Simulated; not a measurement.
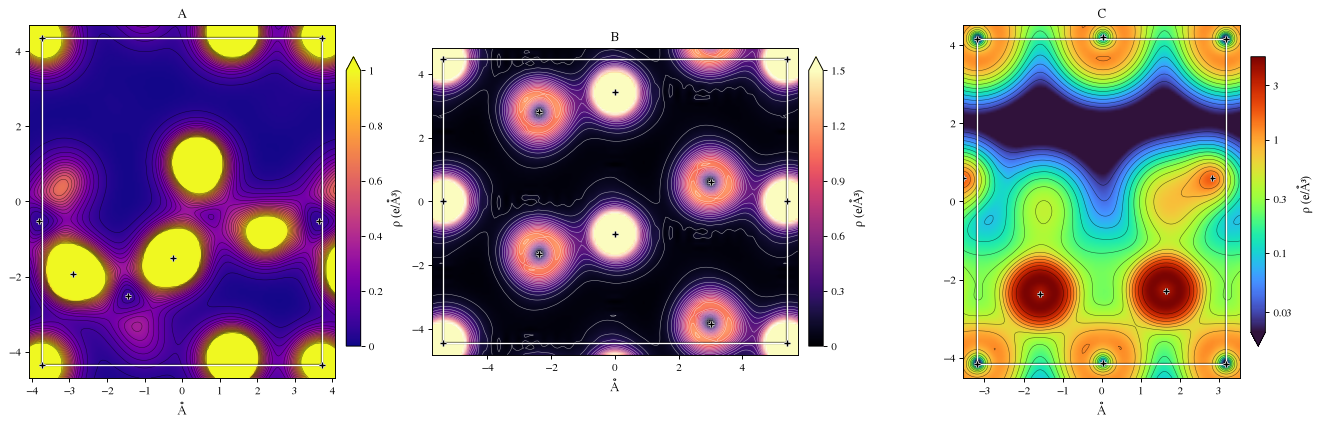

The valence charge density (pseudo) of 3 systems, each on a plane through atoms (crosses mark nuclei in the plane).

Computed with DFT PBE, scalar-relativistic, plane waves, PAW.

System 1: HW4S8 (cell charge −1, with a compensating background) (cell with a defect), the (011) plane of the calculation cell. 

System 2: Si9CO18 (cell charge +2, with a compensating background) (cell with a defect), the (011) plane of the calculation cell. 

System 3: GeS, the (11̄0) plane of the calculation cell. Space group Pnma; a structure from a database of computed crystals, not necessarily the ambient phase.

```cif
data_structure
_symmetry_space_group_name_H-M 'P 1'
_symmetry_Int_Tables_number 1
_cell_length_a 8.5790
_cell_length_b 8.5790
_cell_length_c 10.7854
_cell_angle_alpha 90.000
_cell_angle_beta 90.000
_cell_angle_gamma 117.380
_cell_volume 704.88
loop_
_atom_site_label
_atom_site_type_symbol
_atom_site_fract_x
_atom_site_fract_y
_atom_site_fract_z
_atom_site_occupancy
Ge1 Ge 0.13024 0.50524 0.12597 1
Ge2 Ge 0.38024 0.25524 0.12597 1
Ge3 Ge 0.88024 0.75524 0.12597 1
Ge4 Ge 0.63024 0.00524 0.12597 1
Ge5 Ge 0.11976 0.24476 0.87403 1
Ge6 Ge 0.36976 0.99476 0.87403 1
Ge7 Ge 0.86976 0.49476 0.87403 1
Ge8 Ge 0.61976 0.74476 0.87403 1
Ge9 Ge 0.00524 0.13024 0.37403 1
Ge10 Ge 0.25524 0.88024 0.37403 1
Ge11 Ge 0.75524 0.38024 0.37403 1
Ge12 Ge 0.50524 0.63024 0.37403 1
Ge13 Ge 0.24476 0.61976 0.62597 1
Ge14 Ge 0.49476 0.36976 0.62597 1
Ge15 Ge 0.99476 0.86976 0.62597 1
Ge16 Ge 0.74476 0.11976 0.62597 1
S1 S 0.06122 0.43622 0.34707 1
S2 S 0.31122 0.18622 0.34707 1
S3 S 0.81122 0.68622 0.34707 1
S4 S 0.56122 0.93622 0.34707 1
S5 S 0.18878 0.31378 0.65293 1
S6 S 0.43878 0.06378 0.65293 1
S7 S 0.93878 0.56378 0.65293 1
S8 S 0.68878 0.81378 0.65293 1
S9 S 0.43622 0.56122 0.15293 1
S10 S 0.68622 0.31122 0.15293 1
S11 S 0.18622 0.81122 0.15293 1
S12 S 0.93622 0.06122 0.15293 1
S13 S 0.81378 0.18878 0.84707 1
S14 S 0.06378 0.93878 0.84707 1
S15 S 0.56378 0.43878 0.84707 1
S16 S 0.31378 0.68878 0.84707 1
```

**Which map belongs to which system?**

Panel A is system 2, Si9CO18: the plane holds Si, O and C. Si–O (1.59 Å): ρ is about 1.3 e/Å³ halfway. Panel B is system 3, GeS: the plane holds Ge and S. Ge–S (2.46 Å): ρ at the midpoint is about 0.48 e/Å³. Panel C is system 1, HW4S8: the plane holds W, S and H. W–S (2.41 Å): ρ is about 0.63 e/Å³ halfway.

Wall-clock times: PBE single point (32 atoms), 7.3 s; PBE relaxation (2 runs, 13 to 28 atoms), 1.8 to 2.1 min each. They ran on 4 threads of various Arm Neoverse and Intel Xeon processors. Launch command of the longest: `dft run input.yaml --threads 4 --pin off --max-ram 10240MiB --backend cpu --events-out ev --progress --plain --runs-dir out`. This isn't a like-for-like benchmark. The hosts were shared, so the times are rough. The program was a development build.
